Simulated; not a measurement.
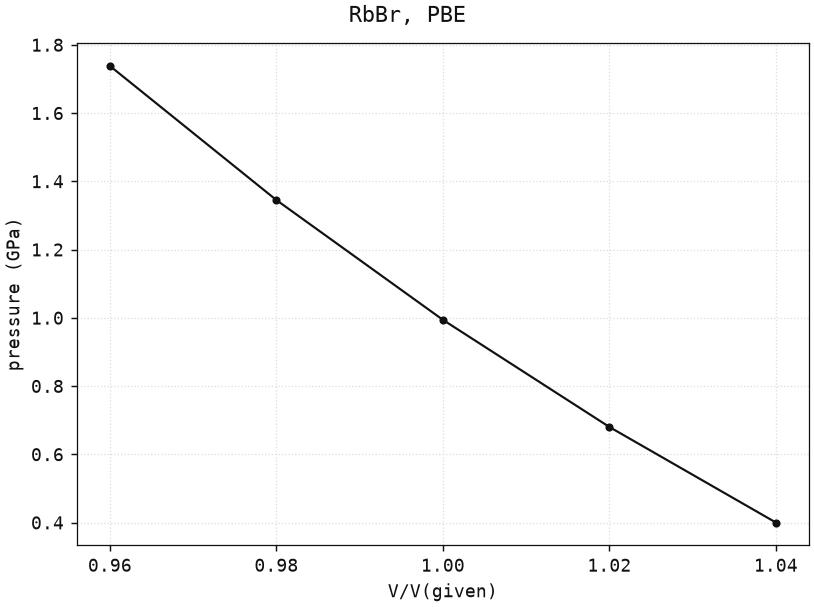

Plotted: pressure against V/V(given) for RbBr, space group Fm-3m (No. 225).

The given structure:
```xyz
2
Lattice="0.0000 3.4275 3.4275 3.4275 0.0000 3.4275 3.4275 3.4275 0.0000" Properties=species:S:1:pos:R:3 pbc="T T T"
Rb    0.0000    0.0000    0.0000
Br    3.4275    3.4275    3.4275
```

Method: periodic Kohn-Sham DFT of a crystal at fixed atoms, scaled to the stated factor times the given cell; pressure positive in compression. Level: PBE.

```tsv
setting	value
method	frozen-core PAW
relativity	scalar
k mesh	7×7×7
occupations	Fermi–Dirac
smearing width	0.03 eV
wave cutoff	420 eV
PAW set	soft_2
```

V(given) is 40.27 Å³/atom.

> What does the pressure do across the range?

It falls from 1.738 GPa at V/V(given) 0.96 to 0.400 GPa at 1.04.

Note: the volumes run don't bracket the minimum of the energy, so any equilibrium value is extrapolated.

The computed values:

```csv
V/V(given),pressure (GPa)
0.96,1.738
0.98,1.345
1.00,0.994
1.02,0.680
1.04,0.400
```

Run times: 5 timed runs behind this (inputs of 2 atoms) needed 1.6 to 11 s of wall time each (median 1.7 s), on one thread (processor not recorded). The program was a development build.
